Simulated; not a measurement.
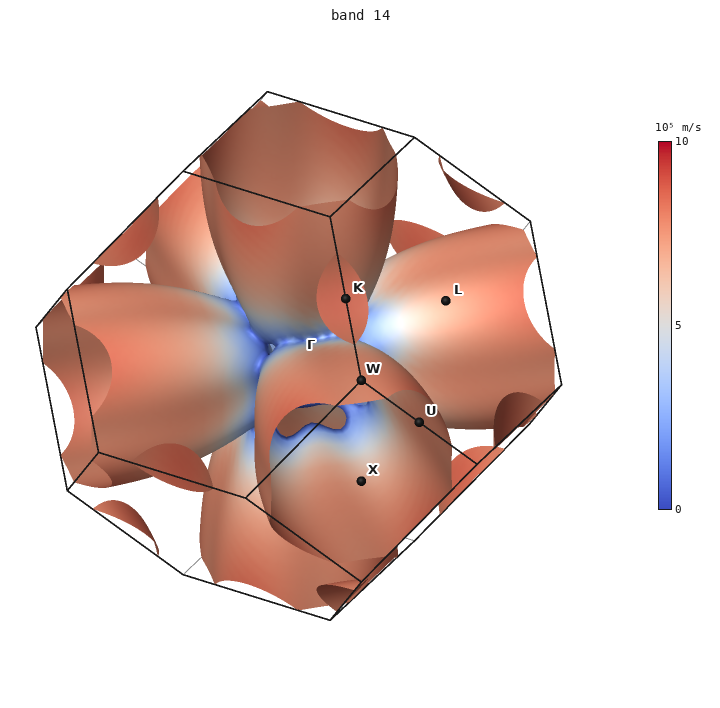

Fermi surface of ThAs (space group Fm-3m, No. 225), coloured by the Fermi speed.

Theory: DFT PBE, scalar-relativistic, plane waves, PAW; levels and slopes on a dense k mesh at the converged density. No spin polarisation. The levels come from a k mesh of 34×34×34 points. Cell and positions as given, without relaxation.

Question: How fast are the electrons on each sheet?

Answer: Band 14: 1.9 to 8.3 × 10⁵ m/s over most of the sheet, 5.1 × 10⁵ m/s on average over states.

Spin-orbit coupling is left out; with Th it can split, shift or remove sheets.

The run behind this (2 atoms in its input) needed 23 s (wall time) on one thread of Intel Xeon 6975P-C (Granite Rapids), with a peak memory of 0.81 GiB. The host was shared with other jobs. The program was a development build.
